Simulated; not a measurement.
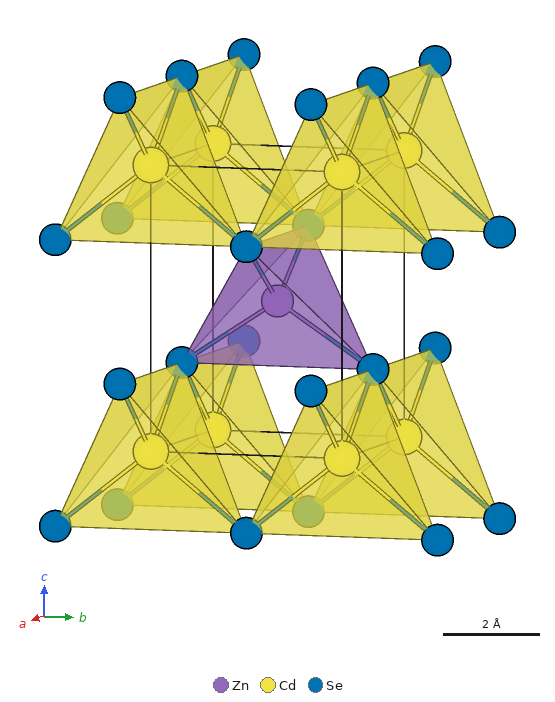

*The input geometry (polyhedral view of the cell of the calculation, seen slightly off an axis; polyhedra are completed across the faces of the cell).*

# Geometry relaxation, with input and output: ZnCdSe$_{2}$

- system: ZnCdSe$_{2}$ (P-4m2, 4 atoms in the cell)
- method: DFT PBE, scalar-relativistic, plane waves, PAW, no spin polarisation

The structure comes from a database or a generator, so it may or may not be a known phase.

## Input
```yaml
crystal:
  lattice:
    - [4.1963337138, 0.0, 0.0]
    - [0.0, 4.1963337138, 0.0]
    - [0.0, 0.0, 6.0199451212]
  atoms:
    - { symbol: Zn, position: [0.5, 0.5, 0.5] }
    - { symbol: Cd, position: [0.0, 0.0, 0.0] }
    - { symbol: Se, position: [0.0, 0.5, 0.727014436] }
    - { symbol: Se, position: [0.5, 0.0, 0.272985564] }
basis:
  ecutwfc: 420
kpoints:
  mp_grid: { grid: [8, 8, 6] }
hamiltonian:
  xc: pbe
scf:
  occupations: { method: fixed }
output:
  forces: true
  stress: true
  eigenvalues: true
  write_density: true
  write_potential: true
  elf: true
  volumetric_format: npy
relax:
  adjacent_minimum: "off"
  f_tol: 0.001
  max_steps: 60
  cell: { stress_tol: 0.01 }
```

Launched with:
```bash
dft run input.yaml --threads 1 --pin off --max-ram 2560MiB --backend cpu --events-out ev --progress --plain --runs-dir out
```

## What the program printed
```
Engine: dft, x86_64-unknown-linux-gnu
Pseudopotentials: kind: paw
Pseudopotential: Zn, paw, valence charge 12, recommended cutoff 420 eV (normal), Zn.paw
Pseudopotential: Cd, paw, valence charge 20, recommended cutoff 420 eV (normal), Cd.paw
Pseudopotential: Se, paw, valence charge 16, recommended cutoff 420 eV (normal), Se.paw
Functional definition: PBE
  parameter kappa = 0.804
  parameter beta = 0.06672455060314922
  exchange = pbe_x(kappa = kappa, mu = beta*pi^2/3)
  correlation = pbe_c(beta = beta)
Crystal: 4 atoms, lattice volume = 106.007 Å³
Basis set: ecut = 420 eV, 2057 PW (Γ), exchange–correlation on 60×60×90 points (8 copies of the dense FFT grid, shifted against one another)
Bands: 39, of which v1, the nominal top of the filled ones, is band 32 counted from 1 (31 counted from 0)
Symmetry: 8 space group operations
Space group: P-4m2 (ITA 115), of the structure as read, at distance tolerance 4.7e-5 Å
k-points: 60 of 384 (time reversal used)
Non-local potential: Zn, projectors of the file, l = 0: 2, l = 1: 2, l = 2: 3, l = 3: 1
Non-local potential: Cd, projectors of the file, l = 0: 3, l = 1: 2, l = 2: 2, l = 3: 1
Non-local potential: Se, projectors of the file, l = 0: 2, l = 1: 2, l = 2: 3, l = 3: 1
PAW form: soft (Blöchl's): semilocal exchange-correlation on the pseudo side does not see the compensation charge
PAW one-centre angular grid: Zn, 590 points (default); XC on 64 Gauss nodes
PAW one-centre angular grid: Cd, 590 points (default); XC on 64 Gauss nodes
PAW one-centre angular grid: Se, 590 points (default); XC on 64 Gauss nodes
Initial density: superposition of atomic densities (neutral atoms: chi_scale 0, normalization atom), corrected by the library's trained network
Initial wavefunctions: pseudopotential atomic-orbital guess
Functional: x = pbe(κ = 0.804, μ = 0.2195149727645171), c = pbe(β = 0.06672455060314922)
SCF iter   1: F=—  HF=-22514.278761 eV  |F-HF|=—  |Δ(HF+E_count)|=         —  Δρ=9.17e-4  dr2=1.67e-3  ethr=1.77e-3  ⟨swp⟩=5.0  Hψ=7405  notcnv=0  defer=289
preconditioner: auto → Resta (q_TF=auto, 2.508 Å⁻¹)  ε∞=4.6  [insulator: Δε(μ)=0.687 eV  Ē_g=11.462 eV  n_scr=28 (ndim 8)  ℏωp=21.6 eV  f_vac=0.175  ε∞_Penn≈4.6]
SCF iter   2: F=—  HF=-22514.279478 eV  |F-HF|=—  |Δ(HF+E_count)|=   7.17e-4  Δρ=5.38e-4  dr2=4.77e-4  ethr=2.61e-6  ⟨swp⟩=2.0  Hψ=4234  notcnv=0  defer=299
SCF iter   3: F=—  HF=-22514.279555 eV  |F-HF|=—  |Δ(HF+E_count)|=   7.66e-5  Δρ=3.62e-4  dr2=9.03e-5  ethr=7.45e-7  ⟨swp⟩=2.0  Hψ=3406  notcnv=0  defer=299
SCF iter   4: F=—  HF=-22514.279525 eV  |F-HF|=—  |Δ(HF+E_count)|=   3.03e-5  Δρ=1.21e-4  dr2=1.56e-5  ethr=1.41e-7  ⟨swp⟩=2.0  Hψ=2864  notcnv=0  defer=182
SCF iter   5: F=—  HF=-22514.279542 eV  |F-HF|=—  |Δ(HF+E_count)|=   1.74e-5  Δρ=5.84e-5  dr2=5.38e-6  ethr=2.44e-8  ⟨swp⟩=2.0  Hψ=2798  notcnv=0  defer=236
SCF iter   6: F=—  HF=-22514.279552 eV  |F-HF|=—  |Δ(HF+E_count)|=   9.95e-6  Δρ=2.20e-5  dr2=4.84e-7  ethr=8.40e-9  ⟨swp⟩=2.0  Hψ=3285  notcnv=0  defer=289
SCF iter   7: F=-22514.279553 eV  HF=-22514.279553 eV  |F-HF|=8.49e-8  |Δ(HF+E_count)|=   6.56e-7  Δρ=7.57e-6  dr2=4.89e-8  ethr=1.56e-10  ⟨swp⟩=13.4  Hψ=18170  notcnv=0
SCF 1 converged in 7 iterations: F = -22514.279553 eV  dr2 = 4.89e-8
  greatest PAW one-centre occupation: 1.000 electrons in one spin orbital (limit 2), on the Cd atom at site 1 (counted from 0), in its partial waves of l = 0
relax step   1: F+E_penalty+E_count = -22514.27955267 eV  Δ(F+E_penalty+E_count) = +0.000e0 eV  max|allowed force component| = 1.668e-4 eV/Å  Δτ_max = 0.0000 Å  P = -0.004 GPa  Ω = 106.007 Å³  (7 SCF iters, dr2 threshold 1.00e-7 eV, accepted)
Crystal: 4 atoms, lattice volume = 105.996 Å³
Initial density: handed on by an earlier stage of this run
Initial wavefunctions: those handed on with the density
iter 1 solved again at ethr=4.07e-10 eV; its pass at ethr=3.10e-3 eV (dr2=2.61e-7 eV) is discarded
SCF iter   1: F=—  HF=-22514.279552 eV  |F-HF|=—  |Δ(HF+E_count)|=         —  Δρ=1.45e-5  dr2=1.52e-7  ethr=4.07e-10  ⟨swp⟩=3.0  Hψ=10048  notcnv=0  defer=28
preconditioner: auto → Resta (q_TF=auto, 2.508 Å⁻¹)  ε∞=4.6  [insulator: Δε(μ)=0.699 eV  Ē_g=11.455 eV  n_scr=28 (ndim 8)  ℏωp=21.6 eV  f_vac=0.172  ε∞_Penn≈4.6]
SCF iter   2: F=—  HF=-22514.279557 eV  |F-HF|=—  |Δ(HF+E_count)|=   4.61e-6  Δρ=8.55e-6  dr2=6.21e-8  ethr=2.37e-10  ⟨swp⟩=2.0  Hψ=2377  notcnv=0  defer=28
SCF iter   3: F=—  HF=-22514.279557 eV  |F-HF|=—  |Δ(HF+E_count)|=   5.69e-8  Δρ=1.47e-6  dr2=3.45e-9  ethr=9.71e-11  ⟨swp⟩=2.0  Hψ=3285  notcnv=0  defer=28
SCF iter   4: F=—  HF=-22514.279557 eV  |F-HF|=—  |Δ(HF+E_count)|=   3.17e-9  Δρ=7.63e-7  dr2=6.86e-10  ethr=1.00e-12  ⟨swp⟩=8.9  Hψ=14448  notcnv=0
SCF iter   5: F=-22514.279557 eV  HF=-22514.279557 eV  |F-HF|=1.56e-10  |Δ(HF+E_count)|=   1.30e-9  Δρ=5.40e-7  dr2=2.42e-10  ethr=1.00e-12  ⟨swp⟩=6.0  Hψ=10909  notcnv=0
SCF 2 converged in 5 iterations: F = -22514.279557 eV  dr2 = 2.42e-10
relax step   2: F+E_penalty+E_count = -22514.27955711 eV  Δ(F+E_penalty+E_count) = -4.443e-6 eV  max|allowed force component| = 3.289e-4 eV/Å  Δτ_max = 0.0000 Å  P = +0.001 GPa  Ω = 105.996 Å³  energy of the carried Pulay correction = +2.609e-6 eV  (5 SCF iters, dr2 threshold 5.45e-10 eV, accepted)
Initial wavefunctions: pseudopotential atomic-orbital guess (no wavefunctions were taken with the density)
iter 1 solved again at ethr=6.72e-8 eV; its pass at ethr=3.10e-3 eV (dr2=4.30e-5 eV) is discarded
SCF iter   1: F=—  HF=-22514.279561 eV  |F-HF|=—  |Δ(HF+E_count)|=         —  Δρ=9.28e-7  dr2=3.75e-10  ethr=6.72e-8  ⟨swp⟩=3.0  Hψ=13463  notcnv=0  defer=299
eigensolver tolerance schedule: the retry pair's looser diagonalisation over-reported the residual by 114803.39 of it (diagonalisation noise at an unbounded share of the residual, at the tolerance the schedule requests for it); recorded, not acted on — ethr = c·dr2/N_el stays at c = 1.0e-1
preconditioner: auto → Resta (q_TF=auto, 2.508 Å⁻¹)  ε∞=4.6  [insulator: Δε(μ)=0.699 eV  Ē_g=11.456 eV  n_scr=28 (ndim 8)  ℏωp=21.6 eV  f_vac=0.172  ε∞_Penn≈4.6]
SCF iter   2: F=—  HF=-22514.279557 eV  |F-HF|=—  |Δ(HF+E_count)|=   4.21e-6  Δρ=4.14e-7  dr2=8.14e-11  ethr=1.00e-12  ⟨swp⟩=3.0  Hψ=5768  notcnv=0  defer=257
SCF iter   3: F=—  HF=-22514.279557 eV  |F-HF|=—  |Δ(HF+E_count)|=  5.46e-11  Δρ=2.44e-7  dr2=4.09e-11  ethr=1.00e-12  ⟨swp⟩=2.0  Hψ=2505  notcnv=0  defer=257
SCF iter   4: F=—  HF=-22514.279557 eV  |F-HF|=—  |Δ(HF+E_count)|=  7.64e-11  Δρ=1.02e-7  dr2=1.08e-11  ethr=1.00e-12  ⟨swp⟩=1.0  Hψ=2205  notcnv=0  defer=257
SCF iter   5: F=—  HF=-22514.279557 eV  |F-HF|=—  |Δ(HF+E_count)|=  1.46e-11  Δρ=5.56e-8  dr2=2.13e-12  ethr=1.00e-12  ⟨swp⟩=1.0  Hψ=2205  notcnv=0  defer=257
SCF iter   6: F=-22514.279557 eV  HF=-22514.279557 eV  |F-HF|=7.28e-12  |Δ(HF+E_count)|=  7.28e-12  Δρ=2.76e-8  dr2=5.88e-13  ethr=1.00e-12  ⟨swp⟩=10.0  Hψ=12093  notcnv=0
SCF 3 converged in 6 iterations: F = -22514.279557 eV  dr2 = 5.88e-13
relax step   3: F+E_penalty+E_count = -22514.27955682 eV  Δ(F+E_penalty+E_count) = +2.891e-7 eV  max|allowed force component| = 3.282e-4 eV/Å  Δτ_max = 0.0000 Å  P = +0.001 GPa  Ω = 105.996 Å³  stress off target by 3.48e-3 GPa  SCF on the basis re-selected at this cell (its energy is not comparable with the rows above)  (6 SCF iters)
```

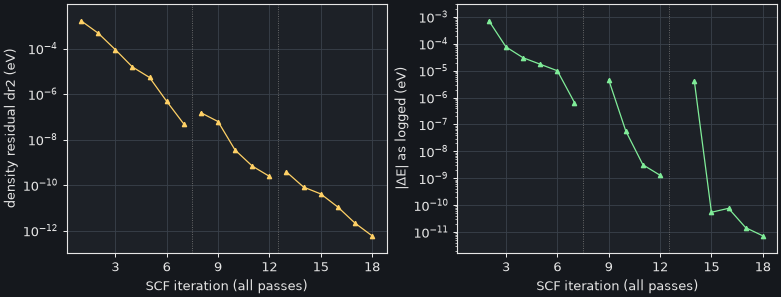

*Convergence of the self-consistent field: density residual dr2 and size of the energy change against the SCF iteration. The dotted lines part the SCF passes of the relaxation: geometry steps, rejected trials and re-solves on a re-selected basis.*

The passes take 7, 5 and 6 iterations.

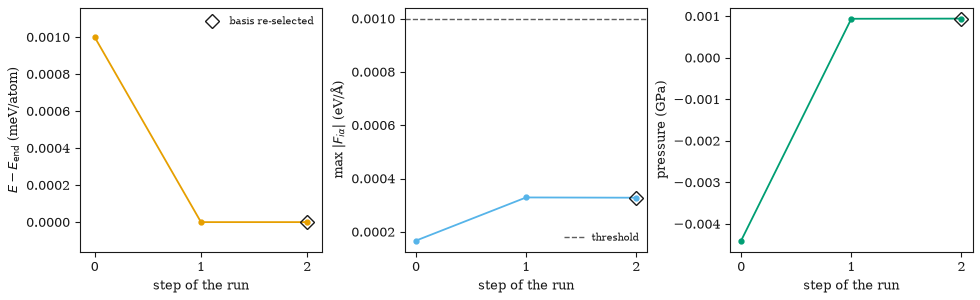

*Progress of the relaxation, step by step (the first geometry is step 0 here and step 1 in the log).*

No atom moves by more than 0.005 Å relative to the cell. The space group stays P-4m2 (No. 115). Over 1 geometry step the energy falls by next to nothing (0.0 meV per atom). Largest force component: 0.00017 eV/Å at the start, 0.00033 eV/Å at the end. Pressure: 0.00 GPa at the start and 0.00 GPa at the end. A last SCF at the same geometry on a re-selected plane-wave basis shifts the energy by next to nothing (0.0 meV per atom).

```
basis re-selected at this cell: Δ(F+E_penalty+E_count) = +2.891e-7 eV, ΔP = +0.000 GPa vs the last step (what re-selecting the basis moved, of the pressure what is left beyond the Pulay correction that the steps carried, after the strain that the cell walked since its last selection, with what the two solves' SCF thresholds leave and, on support functions, any second-order correction that the steps lacked; it is no measure of the basis error at this ecutwfc). This SCF's stress stands 3.48e-3 GPa from its target on what of the cell is left free (relax.cell.stress_tol is 1.00e-2 GPa) and its largest allowed force component is 3.28e-4 eV/Å (relax.f_tol is 1.00e-3 eV/Å): within both
SCF converged after 6 iterations
Free energy (F): -22514.279557 eV
Harris-Foulkes:  -22514.279557 eV  (|F-HF|=7.28e-12)
Internal energy: -22514.279557 eV  (E = F + TS)
E sigma→0 (E₀):  -22514.279557 eV
Fermi energy:    6.639832 eV
--- Per-component energies (eV) ---
  E_band       = -1300.908781
  E_kinetic    = 872.034703
  E_local      = -10916.443804  (includes V_loc(G=0)·N_el)
  E_nonlocal   = -543.209784
  E_hartree    = 5128.248518
  E_xc         = -521.448521
  E_vxc        = -468.739866  (∫ρ·V_xc dr)
  E_paw        = -9734.939137  (= ΣΔE_a)
  E_vpaw       = -501.045568  (= ΣTr[D̂ρ^β])
  E_aug_tail   = -0.001499  (compensation charges beyond the density's cutoff)
  E_ewald      = -6798.520034
  E_smearing   = -0.000000  (= −TS)
  E_closure    = -0.000000  (closes the sum)
  Σ components = -22514.279557   (vs F -22514.279557, Δ=0.00e0)
--- Forces (eV/Å), atoms counted from 1 ---
  atom   1  Zn    -0.00000000     0.00000000    -0.00000000
  atom   2  Cd    -0.00000000    -0.00000000    -0.00000000
  atom   3  Se     0.00000000    -0.00000000    -0.00032822
  atom   4  Se     0.00000000    -0.00000000     0.00032822
  max |Σ_I F_I| component: 9.71e-17 eV/Å
--- Stress (GPa, compression-positive) ---
        0.003151       0.000000       0.000000
        0.000000       0.003151       0.000000
        0.000000       0.000000      -0.003475
  P = ⅓ Tr σ = 0.0009 GPa (0.009 kbar)
--- Band table (eV; the first three rows and the last of 60) ---
  k-point 0: bands = ["-94.9796", "-56.0552", "-56.0552", "-56.0340", "-40.0636", "-40.0636", "-40.0622", "-40.0622", "-40.0508", "-40.0508", "-40.0505", "-40.0504", "-40.0469", "-40.0468", "-6.0605", "-5.3481", "-1.1138", "-1.1138", "-0.9934", "-0.9747", "-0.8683", "0.3685", "0.3685", "0.4527", "0.5617", "0.5984", "2.3557", "4.7254", "4.7254", "6.4995", "6.6398", "6.6398", "7.3384", "9.8687", "10.2000", "12.5281", "12.5281", "12.5281", "15.8614"]
  k-point 1: bands = ["-94.9796", "-56.0552", "-56.0552", "-56.0340", "-40.0636", "-40.0636", "-40.0622", "-40.0622", "-40.0508", "-40.0508", "-40.0505", "-40.0504", "-40.0469", "-40.0468", "-6.0234", "-5.3908", "-1.1142", "-1.1142", "-1.0278", "-0.9650", "-0.8682", "0.3642", "0.3642", "0.4366", "0.5351", "0.5983", "2.5798", "4.8202", "4.8202", "5.7635", "6.4839", "6.4839", "8.1301", "9.9575", "10.2620", "12.1876", "12.7742", "12.7742", "15.3961"]
  k-point 2: bands = ["-94.9796", "-56.0552", "-56.0552", "-56.0340", "-40.0636", "-40.0636", "-40.0622", "-40.0622", "-40.0508", "-40.0508", "-40.0505", "-40.0504", "-40.0469", "-40.0469", "-5.9280", "-5.4975", "-1.1150", "-1.1150", "-1.0810", "-0.9595", "-0.8680", "0.3556", "0.3556", "0.3950", "0.5102", "0.5981", "3.1497", "4.8051", "5.0763", "5.0763", "6.1142", "6.1142", "9.1866", "10.2261", "10.3458", "11.5054", "13.4234", "13.4234", "14.4990"]
  k-point 59: bands = ["-94.9796", "-56.0554", "-56.0554", "-56.0339", "-40.0638", "-40.0636", "-40.0621", "-40.0621", "-40.0509", "-40.0508", "-40.0505", "-40.0505", "-40.0467", "-40.0467", "-5.3629", "-5.3629", "-1.0169", "-0.9571", "-0.8961", "-0.8044", "-0.8044", "0.4490", "0.4673", "0.5613", "0.6752", "0.6752", "2.0345", "2.9978", "4.2003", "4.3674", "4.3882", "4.3882", "11.4879", "11.8337", "11.9301", "11.9301", "13.0951", "13.0951", "14.0781"]
--- Relaxed structure (2 steps of the walk, 2 accepted, 1 SCFs on fresh bases) ---
  F+E_penalty+E_count = -22514.27955682 eV   max|allowed force component| = 3.282e-4 eV/Å   (the final SCF, on the basis selected at the relaxed cell)
  cell:  # Å, volume = 105.9964 Å³
    - [4.196686155967823, -1.707653087336648e-34, 6.00190216868421e-20]
    - [-1.707653087336648e-34, 4.196686155967823, -1.6009247693781074e-34]
    - [8.610164048552657e-20, -2.2966427153141575e-34, 6.018359794241327]
  atoms:
    - { symbol: Zn, position: [0.49999999999999994, 0.49999999999999994, 0.5] }
    - { symbol: Cd, position: [-4.847716226831934e-34, 8.031719192384271e-35, -7.035221502852333e-23] }
    - { symbol: Se, position: [8.400616837522311e-23, 0.49999999999999994, 0.7270123262139132] }
    - { symbol: Se, position: [0.49999999999999994, -5.736942280274478e-35, 0.27298767378608674] }
```

## Trajectory as extended XYZ (Å, eV, eV/Å), 3 frames, from step=1 to step=3
```
4
Lattice="4.1963 0.0000 0.0000 0.0000 4.1963 0.0000 0.0000 0.0000 6.0199" Properties=species:S:1:pos:R:3:forces:R:3 step=1 energy=-22514.27955 pressure_GPa=-0.00
Zn    2.0982    2.0982    3.0100    0.0000   0.0000   0.0000
Cd    0.0000    0.0000    0.0000    0.0000   0.0000   0.0000
Se    0.0000    2.0982    4.3766    0.0000   0.0000  -0.0002
Se    2.0982    0.0000    1.6434    0.0000   0.0000   0.0002
4
Lattice="4.1967 0.0000 0.0000 0.0000 4.1967 0.0000 0.0000 0.0000 6.0184" Properties=species:S:1:pos:R:3:forces:R:3 step=2 energy=-22514.27956 pressure_GPa=0.00
Zn    2.0983    2.0983    3.0092    0.0000   0.0000   0.0000
Cd    0.0000    0.0000    0.0000    0.0000   0.0000   0.0000
Se    0.0000    2.0983    4.3754    0.0000   0.0000  -0.0003
Se    2.0983    0.0000    1.6429    0.0000   0.0000   0.0003
4
Lattice="4.1967 0.0000 0.0000 0.0000 4.1967 0.0000 0.0000 0.0000 6.0184" Properties=species:S:1:pos:R:3:forces:R:3 step=3 energy=-22514.27956 pressure_GPa=0.00
Zn    2.0983    2.0983    3.0092    0.0000   0.0000   0.0000
Cd    0.0000    0.0000    0.0000    0.0000   0.0000   0.0000
Se    0.0000    2.0983    4.3754    0.0000   0.0000  -0.0003
Se    2.0983    0.0000    1.6429    0.0000   0.0000   0.0003
```

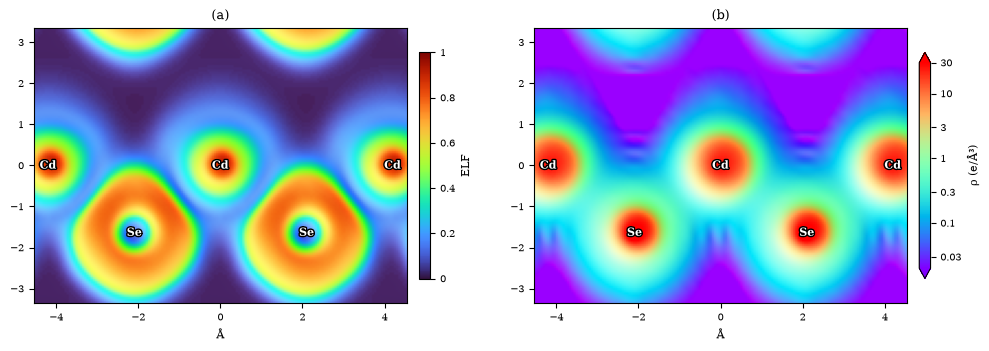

*(a) electron localisation function; (b) valence charge density (pseudo) on the (100) plane of the conventional cell.*

Cd–Se (2.67 Å): the density is about 0.37 e/Å³ at the midpoint; the ELF peaks at about 0.80 in the valence shell of Se, 0.9 Å from its nucleus, and drops to about 0.15 between the two atoms. Away from the nuclei the density in this plane falls to 0.003 e/Å³ at its lowest. The strong features right at Cd lie inside the PAW spheres (semicore, d or f shells) and say nothing about bonding. The fields are those of the smooth PAW valence density.

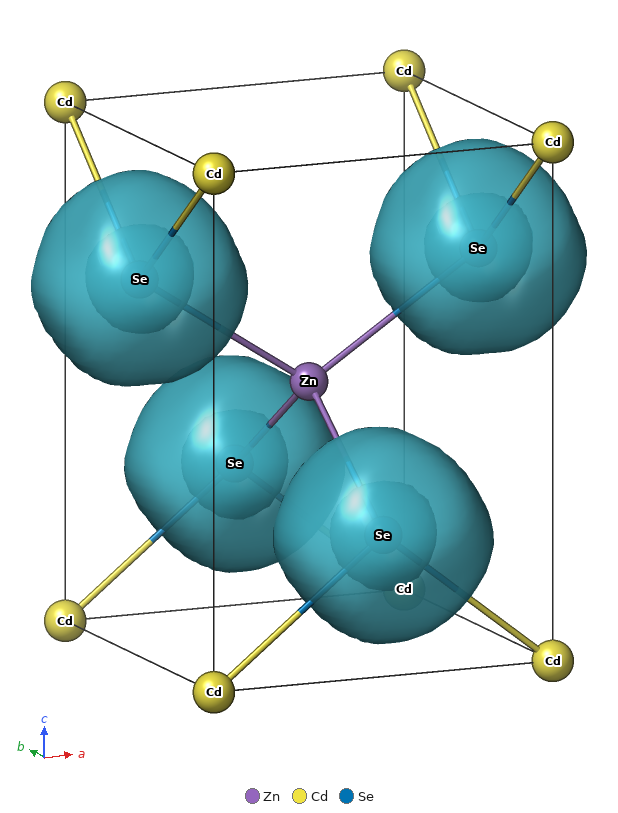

*Isosurface of the ELF at 0.7 (cyan), seen slightly off an axis. Core shells and regions of very low density are left out. Sticks mark near contacts. The outline is the cell set on symmetry axes.*

Profiles from the grid: Zn–Se (2.50 Å): the ELF is about 0.60 at the midpoint. Cd–Se (2.67 Å): the ELF peaks at about 0.80 in the valence shell of Se, 0.9 Å from its nucleus, and drops to about 0.15 between the two atoms.

## Key numbers

```csv
quantity,value
outcome,converged
space group (tolerance 0.01 Å),P-4m2 (115)
electrons treated,64
free energy,−22514.2796 eV
Fermi energy,6.640 eV
gap on the k-point mesh,0.70 eV
pressure,0.00 GPa
final volume,106.00 Å³
largest force (length of the vector) at the end,under 0.001 eV/Å
final cell,"a = 4.197 Å, b = 4.197 Å, c = 6.018 Å, α = 90.00°, β = 90.00°, γ = 90.00°"
hardware,"1 thread of Intel Xeon @ 2.70GHz, 189 GiB of memory available, shared host"
wall time,60 s
peak memory,0.51 GiB
```
